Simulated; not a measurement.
System: HfH₂, space group I4/mmm (No. 139).

Starting cell:
```
CELL_PARAMETERS angstrom
-1.73900 1.73900 2.18050
1.73900 -1.73900 2.18050
1.73900 1.73900 -2.18050
ATOMIC_POSITIONS crystal
Hf 0.00000 0.00000 0.00000
H 0.75000 0.25000 0.50000
H 0.25000 0.75000 0.50000
```

Method: all atoms of one element of a crystal moved along a line, all else fixed, by plane-wave density functional theory with PAW datasets, free energies less that of the undisturbed cell; scalar-relativistic. Level: PBEsol, no spin polarisation.

wave cutoff 420 eV; k mesh 20×20×20; occupations Gaussian; smearing width 0.15 eV; k shift (0, 0, 0) (mesh steps); start as given; moved element H; direction (0, 0, 1) (Cartesian unit vector).

The points at displacement −0.075, −0.025, 0.05 and 0.1 follow from computed ones by symmetry.

What does the calculation give for the energy change and force along the direction (sum over moved atoms) against displacement? The displacement takes the values −0.1000, −0.0750, −0.0500, −0.0250, 0.0000, 0.0125, 0.0250, 0.0375, 0.0500, 0.0625, 0.0750, 0.0875, 0.1000 Å.

The energy rises on both sides of the starting structure, which is therefore the lowest of these points. The energy change is 0.0452 eV/cell at displacement −0.1000 Å and 0.0452 eV/cell at 0.1000 Å; the lowest computed point is at displacement 0.0000 Å (0.0000 eV/cell). The force along the direction (sum over moved atoms) falls from 0.90 eV/Å at displacement −0.1000 Å to −0.90 eV/Å at 0.1000 Å, and changes sign near 0.000 Å. The harmonic force constant k (E = k x²/2 near the start) is 9.08 eV/Å².

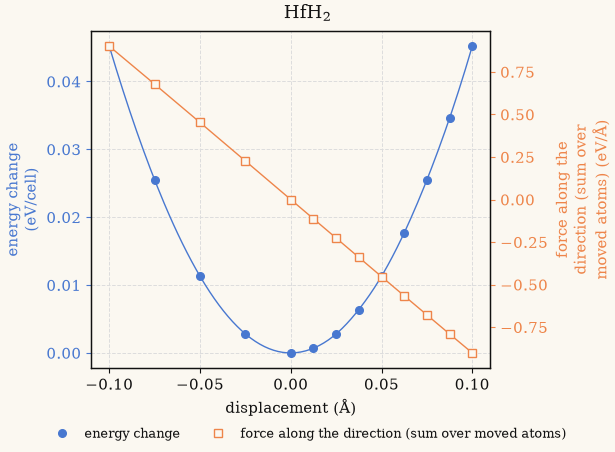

Note: reference crystal is not relaxed.

Cost: 9 of the runs behind this (PBEsol single point; inputs of 3 atoms) needed 19 to 50 s of wall time each (median 34 s), on one thread of Arm Neoverse V1. Launch command: `dft run input.yaml --threads 1 --pin off --max-ram 2560MiB --backend cpu --events-out ev --progress --plain --runs-dir out`. The hosts were shared, so the times are rough. The program was a development build.
